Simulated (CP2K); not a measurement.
# CdO2 (P-3m1) in CP2K: reference runs

How does CdO2 come out in PBEsol? The cell is run as given and disturbed.

Program: CP2K 2026.2. These are calculated values, not measurements. Logs are shortened: lines on timing, memory, paths and dates and some standing lists are left out, and cuts for length are marked.

**1. The structure**

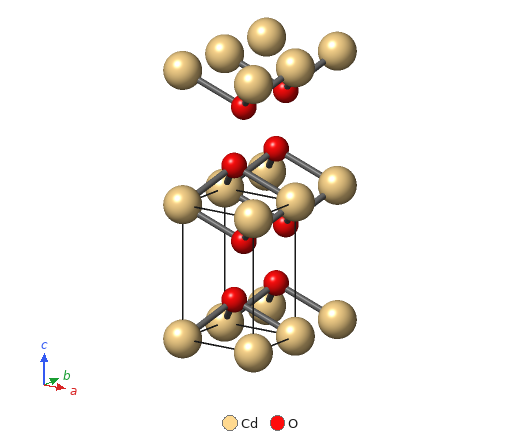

The structure, seen slightly off an axis (cadmium orange, oxygen red).

The cell comes from a database or a generator and needn't be the stable form of this composition.

**2. Single point, PBEsol**

cdo2_scf.inp

```
&GLOBAL
  PROJECT cdo2_scf
  RUN_TYPE ENERGY_FORCE
  PRINT_LEVEL LOW
&END GLOBAL
&FORCE_EVAL
  METHOD QS
  STRESS_TENSOR ANALYTICAL
  &DFT
    BASIS_SET_FILE_NAME BASIS_MOLOPT_UZH
    POTENTIAL_FILE_NAME POTENTIAL_UZH
    &MGRID
      CUTOFF 600
      REL_CUTOFF 60
      NGRIDS 4
    &END MGRID
    &QS
      METHOD GPW
      EPS_DEFAULT 1.0E-10
    &END QS
    &KPOINTS
      SCHEME MONKHORST-PACK 9 9 7
      GAMMA_CENTERED T
      SYMMETRY T
      SYMMETRY_BACKEND SPGLIB
    &END KPOINTS
    &SCF
      SCF_GUESS ATOMIC
      EPS_SCF 1.0E-6
      MAX_SCF 100
      ADDED_MOS 12
      CHOLESKY OFF
      EPS_EIGVAL 1.0E-7
      &DIAGONALIZATION ON
        ALGORITHM STANDARD
      &END DIAGONALIZATION
      &MIXING ON
        METHOD BROYDEN_MIXING
        ALPHA 0.4
        BETA 1.5
        NBUFFER 8
      &END MIXING
      &SMEAR ON
        METHOD FERMI_DIRAC
        ELECTRONIC_TEMPERATURE [K] 580.226
      &END SMEAR
    &END SCF
    &XC
      &XC_FUNCTIONAL
        &GGA_X_PBE_SOL
        &END GGA_X_PBE_SOL
        &GGA_C_PBE_SOL
        &END GGA_C_PBE_SOL
      &END XC_FUNCTIONAL
    &END XC
    &PRINT
      &KPOINTS ON
      &END KPOINTS
      &MULLIKEN ON
      &END MULLIKEN
      &MO ON
        ENERGIES T
        OCCUPATION_NUMBERS T
        &EACH
          QS_SCF 0
        &END EACH
        ADD_LAST NUMERIC
      &END MO
      &LOWDIN ON
      &END LOWDIN
      &HIRSHFELD ON
        SHAPE_FUNCTION DENSITY
      &END HIRSHFELD
      &E_DENSITY_CUBE ON
        STRIDE 2
      &END E_DENSITY_CUBE
      &V_HARTREE_CUBE ON
        STRIDE 2
      &END V_HARTREE_CUBE
      &ELF_CUBE ON
        STRIDE 2
      &END ELF_CUBE
    &END PRINT
  &END DFT
  &SUBSYS
    &CELL
      A 3.4762295762 0.0000000000 0.0000000000
      B -1.7381147881 3.0105031223 0.0000000000
      C 0.0000000000 0.0000000000 4.1480760000
      PERIODIC XYZ
    &END CELL
    &COORD
      Cd  0.0000000000 0.0000000000 0.0000000000
      O   -0.0000000002 2.0070020816 1.0130389726
      O   1.7381147883 1.0035010407 3.1350370274
    &END COORD
    &KIND Cd
      BASIS_SET TZVP-MOLOPT-PBE-GTH-q12
      POTENTIAL GTH-PBE-q12
    &END KIND
    &KIND O
      BASIS_SET TZVP-MOLOPT-PBE-GTH-q6
      POTENTIAL GTH-PBE-q6
    &END KIND
    &PRINT
      &ATOMIC_COORDINATES ON
      &END ATOMIC_COORDINATES
      &CELL ON
      &END CELL
    &END PRINT
  &END SUBSYS
  &PRINT
    &FORCES ON
    &END FORCES
    &STRESS_TENSOR ON
    &END STRESS_TENSOR
  &END PRINT
&END FORCE_EVAL
```

Potentials or basis: POTENTIAL_UZH Cd GTH-PBE-q12, O GTH-PBE-q6; TZVP-MOLOPT-PBE-GTH basis.

Started as:

```console
$ OMP_NUM_THREADS=1 cp2k.psmp -i cdo2_scf.inp -o cdo2_scf.out
```

cdo2_scf.out:

```text

 CP2K| version string:                                       CP2K version 2026.2
 CP2K| Input file name                                              cdo2_scf.inp

 GLOBAL| Force Environment number                                              1
 GLOBAL| Basis set file name                                    BASIS_MOLOPT_UZH
 GLOBAL| Potential file name                                       POTENTIAL_UZH
 GLOBAL| MM Potential file name                                     MM_POTENTIAL
 GLOBAL| Coordinate file name                                      __STD_INPUT__
 GLOBAL| Method name                                                        CP2K
 GLOBAL| Project name                                                   cdo2_scf
 GLOBAL| Run type                                                   ENERGY_FORCE
 GLOBAL| FFT library                                                       FFTW3
[... 8 lines left out ...]
 GLOBAL| CPU model name                                                  UNKNOWN

 CELL| Volume [angstrom^3]:                                            43.410445
 CELL| Vector a [angstrom]:       3.476     0.000     0.000   |a| =     3.476230
 CELL| Vector b [angstrom]:      -1.738     3.011     0.000   |b| =     3.476230
 CELL| Vector c [angstrom]:       0.000     0.000     4.148   |c| =     4.148076
 CELL| Angle (b,c), alpha [degree]:                                    90.000000
 CELL| Angle (a,c), beta  [degree]:                                    90.000000
 CELL| Angle (a,b), gamma [degree]:                                   120.000000
 CELL| Numerically orthorhombic:                                              NO
 CELL| Periodicity                                                           XYZ

 CELL_REF| Volume [angstrom^3]:                                        43.410445
 CELL_REF| Vector a [angstrom     3.476     0.000     0.000   |a| =     3.476230
 CELL_REF| Vector b [angstrom    -1.738     3.011     0.000   |b| =     3.476230
 CELL_REF| Vector c [angstrom     0.000     0.000     4.148   |c| =     4.148076
 CELL_REF| Angle (b,c), alpha [degree]:                                90.000000
 CELL_REF| Angle (a,c), beta  [degree]:                                90.000000
 CELL_REF| Angle (a,b), gamma [degree]:                               120.000000
 CELL_REF| Numerically orthorhombic:                                          NO
 CELL_REF| Periodicity                                                       XYZ
[... 9 lines left out ...]
 TOTAL NUMBERS AND MAXIMUM NUMBERS

  Total number of            - Atomic kinds:                                   2
                             - Atoms:                                          3
                             - Shell sets:                                     3
                             - Shells:                                        24
                             - Primitive Cartesian functions:                 15
                             - Cartesian basis functions:                     76
                             - Spherical basis functions:                     68

  Maximum angular momentum of- Orbital basis functions:                        3
                             - Local part of the GTH pseudopotential:          2
                             - Non-local part of the GTH pseudopotential:      4

 MODULE QUICKSTEP: ATOMIC COORDINATES IN ANGSTROM

   Atom Kind Element         X             Y             Z       Z(eff)     Mass
      1    1 Cd   48      0.000000      0.000000      0.000000  12.0000 112.4110
      2    2 O     8     -0.000000      2.007002      1.013039   6.0000  15.9994
      3    2 O     8      1.738115      1.003501      3.135037   6.0000  15.9994

 SCF PARAMETERS         Density guess:                                    ATOMIC
                        --------------------------------------------------------
                        max_scf:                                             100
[... 7 lines left out ...]
                        --------------------------------------------------------
                        level_shift [a.u.]:                             0.000000
                        added MOs                                        12    0
                        --------------------------------------------------------
                        Mixing method:                            BROYDEN_MIXING
[... 11 lines left out ...]
 *******************************************************************************
 BRILLOUIN| K-point scheme                                        Monkhorst-Pack
 BRILLOUIN| K-Point grid                                             9    9    7
 BRILLOUIN| Gamma-centered k-point mesh                                     ON
 BRILLOUIN| K-point symmetry accuracy                               0.100000E-05
 BRILLOUIN| K-Point point group symmetrization                                ON
 BRILLOUIN| Symmetry backend                                             SPGLIB
 BRILLOUIN| Symmetry reduction method                                    SPGLIB
 BRILLOUIN| Wavefunction type                                            COMPLEX
 BRILLOUIN| List of Kpoints [2 Pi/Bohr]                                       69
 BRILLOUIN| Number           Weight            X              Y              Z
 BRILLOUIN|     1           0.02116       -0.44444       -0.44444       -0.42857
 BRILLOUIN|     2           0.02116       -0.44444       -0.44444       -0.28571
 BRILLOUIN|     3           0.02116       -0.44444       -0.44444       -0.14286
 BRILLOUIN|     4           0.01058       -0.44444       -0.44444        0.00000
 BRILLOUIN|     5           0.02116       -0.44444       -0.33333       -0.42857
 BRILLOUIN|     6           0.02116       -0.44444       -0.33333       -0.28571
[... 32 lines left out ...]
 BRILLOUIN|    39           0.01058       -0.33333        0.00000        0.28571
 BRILLOUIN|    40           0.01058       -0.33333        0.00000        0.42857
 [... further k-points ...]
 *******************************************************************************

 Extrapolation method: initial_guess

 Number of electrons:                                                         24
 Number of occupied orbitals:                                                 12
 Number of molecular orbitals:                                                24

 Number of orbital functions:                                                 68
 Number of independent orbital functions:                                     68

 SCF WAVEFUNCTION OPTIMIZATION

  Step     Update method      Time    Convergence         Total energy    Change
  ------------------------------------------------------------------------------
     1 NoMix/Diag. 0.40E+00    2.9     1.57567470       -77.8135425643 -7.78E+01
     2 Broy./Diag. 0.40E+00    2.5     0.21213748       -77.0636518505  7.50E-01
     3 Broy./Diag. 0.40E+00    2.6     0.06274374       -77.8674740634 -8.04E-01
     4 Broy./Diag. 0.40E+00    2.5     0.03469469       -77.8334037850  3.41E-02
     5 Broy./Diag. 0.40E+00    2.5     0.01118666       -77.8473834030 -1.40E-02
     6 Broy./Diag. 0.40E+00    2.5     0.00656839       -77.8115446252  3.58E-02
     7 Broy./Diag. 0.40E+00    2.5     0.00266932       -77.8008912205  1.07E-02
     8 Broy./Diag. 0.40E+00    2.5     0.00188511       -77.8049848448 -4.09E-03
     9 Broy./Diag. 0.40E+00    2.5     0.00047736       -77.8000727784  4.91E-03
    10 Broy./Diag. 0.40E+00    2.6     0.00032503       -77.7974753418  2.60E-03
    11 Broy./Diag. 0.40E+00    2.6     0.00028048       -77.7978996801 -4.24E-04
    12 Broy./Diag. 0.40E+00    2.5     0.00010026       -77.7984230714 -5.23E-04
    13 Broy./Diag. 0.40E+00    2.5     0.00004586       -77.7983350472  8.80E-05
    14 Broy./Diag. 0.40E+00    2.5     0.00001997       -77.7980936316  2.41E-04
    15 Broy./Diag. 0.40E+00    2.5     0.00001178       -77.7980155014  7.81E-05
    16 Broy./Diag. 0.40E+00    2.6     0.00000208       -77.7980637767 -4.83E-05
    17 Broy./Diag. 0.40E+00    2.6     0.00000173       -77.7980628452  9.31E-07
    18 Broy./Diag. 0.40E+00    2.6     0.00000029       -77.7980619013  9.44E-07

  *** SCF run converged in    18 steps ***

  Electronic density on regular grids:        -23.9999999966        0.0000000034
  Core density on regular grids:               23.9999999983       -0.0000000017
  Total charge density on r-space grids:        0.0000000017
  Total charge density g-space grids:           0.0000000017

  Overlap energy of the core charge distribution:               0.00000000017104
  Self energy of the core charge distribution:               -156.94086053955277
  Core Hamiltonian energy:                                     47.06812535081768
  Hartree energy:                                              45.28910454706771
  Exchange-correlation energy:                                -13.21297715852527
  Electronic entropic energy:                                  -0.00145410109664
  Fermi energy:                                                 0.08513275998903

  Total energy:                                               -77.79806190128745
  Total energy (extrapolated to T->0):                        -77.79733485073913

 MO| EIGENVALUES AND OCCUPATION NUMBERS FOR K POINT 1
 MO|
 MO|  Index      Eigenvalue [a.u.]        Eigenvalue [eV]             Occupation
 MO|      1              -0.516665             -14.059166               2.000000
 MO|      2              -0.512857             -13.955544               2.000000
 MO|      3              -0.171871              -4.676850               2.000000
 MO|      4              -0.168049              -4.572850               2.000000
 MO|      5              -0.144244              -3.925067               2.000000
 MO|      6              -0.142972              -3.890477               2.000000
[... 406 lines left out ...]
 MO|     23               1.014856              27.615628               0.000000
 MO|     24               1.024214              27.870278               0.000000
 MO| Sum:                                                              22.789296
 MO| E(Fermi):            0.085133 a.u.          2.316580 eV

 [... the levels of further k-points ...]

 The electron density is written in Cube    file format to the file:

 cdo2_scf-ELECTRON_DENSITY-1_0.cube

 !-----------------------------------------------------------------------------!
                     Mulliken Population Analysis

 #  Atom  Element  Kind  Atomic population                           Net charge
       1     Cd       1         10.639226                              1.360774
       2     O        2          6.680388                             -0.680388
       3     O        2          6.680386                             -0.680386
 # Total charge                             24.000000                  0.000000

 !-----------------------------------------------------------------------------!

 !-----------------------------------------------------------------------------!
                           Hirshfeld Charges

  #Atom  Element  Kind  Ref Charge     Population                    Net charge
      1       Cd     1      12.000         11.566                         0.434
      2       O      2       6.000          6.217                        -0.217
      3       O      2       6.000          6.217                        -0.217

  Total Charge                                                           -0.000
 !-----------------------------------------------------------------------------!

 LOWDIN POPULATION ANALYSIS

 #  Atom  Element  Kind  Atomic population                           Net charge
       1     Cd       1         13.049862                             -1.049862
       2     O        2          5.475069                              0.524931
       3     O        2          5.475069                              0.524931
 # Total charge                             24.000000                 -0.000000

               ----- ELF is computed on the real space grid -----

 ELF is written in Cube    file format to the file:

 cdo2_scf-ELF_S1-1_0.cube

 ENERGY| Total FORCE_EVAL ( QS ) energy [hartree]            -77.798065036407252

 FORCES| Atomic forces [hartree/bohr]
 FORCES|   Atom     x               y               z               |f|
 FORCES|      1 -1.23173166E-09 -1.96618151E-09  2.67668991E-08   2.68672648E-08
 FORCES|      2  2.60658849E-09 -1.72179846E-08 -2.17610836E-03   2.17610836E-03
 FORCES|      3 -1.35366070E-09  1.91627450E-08  2.17608278E-03   2.17608278E-03
 FORCES| Sum     2.11961244E-11 -2.14210575E-11  1.18455483E-09
 FORCES| Total atomic force                                       1.18493809E-09

 STRESS| Analytical stress tensor [bar]
 STRESS|                        x                   y                   z
 STRESS|      x       -8.96349184321E+04  -3.27589835093E+00   4.02327979861E-02
 STRESS|      y       -3.27589835093E+00  -8.96389269580E+04  -2.36176774821E-01
 STRESS|      z        4.02327979861E-02  -2.36176774821E-01  -8.41320681828E+04
 STRESS| 1/3 Trace                                            -8.78019711910E+04
 STRESS| Determinant                                          -6.75982481732E+14

 STRESS| Eigenvectors and eigenvalues of the analytical stress tensor [bar]
 STRESS|                        1                   2                   3
 STRESS| Eigenvalues  -8.96407630893E+04  -8.96330823112E+04  -8.41320681724E+04
 STRESS|      x           0.488932134571      0.872321825779      0.000007336799
 STRESS|      y           0.872321825154     -0.488932133860     -0.000042892113
 STRESS|      z           0.000033828529     -0.000027371383      0.999999999053
```

It took 57 s on 1 thread of Arm Neoverse V1, shared host; peak memory 0.34 GiB.

Results:

```
Free energy            : -2116.9930 eV
Pressure               : -8.8 GPa
Largest force          : 0.112 eV/Å
Band gap on the k mesh : none (metal or under the smearing width)
Mulliken charges       : Cd +1.36; O -0.68 e
Hirshfeld charges      : Cd +0.43; O -0.22 e
```

Forces in eV/Å, atoms in the order of the input:
```
Cd   0.000  0.000  0.000
O    0.000  0.000 -0.112
O    0.000  0.000  0.112
```

Stress tensor (GPa, compression positive):
```
-8.96  0.00  0.00
 0.00 -8.96  0.00
 0.00  0.00 -8.41
```

Levels at points of the mesh, in eV from the Fermi level:
```csv
k point,band 8,band 9,band 10,band 11,band 12,band 13,band 14,band 15,band 16,band 17
"(0.00, 0.00, 0.00)",-2.19,-0.97,-0.97,-0.06,-0.06,0.04,3.16,8.61,14.45,14.45
```

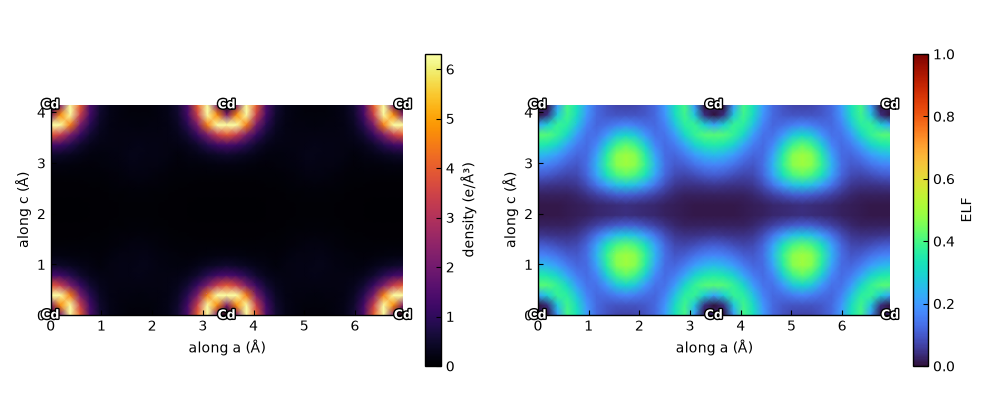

Density (left) and ELF (right) in the ac plane at y = 0.000 (fractional), which holds Cd. Only atoms in the plane are labelled.

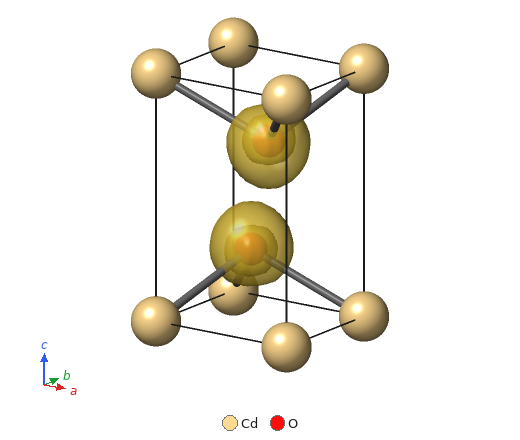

Surface of ELF = 0.81, just under the lower of the main maxima, in one cell; it is cut at the cell's faces.

ELF peaks at 0.87 in the shell around O, 0.6 Å from O.

Caveat: Mulliken charges move with the basis; the potentials were made for another functional, which shifts forces and pressure; the basis of atomic orbitals isn't converged, which shifts pressures, moduli and gaps.

[end of part 1 of 2]
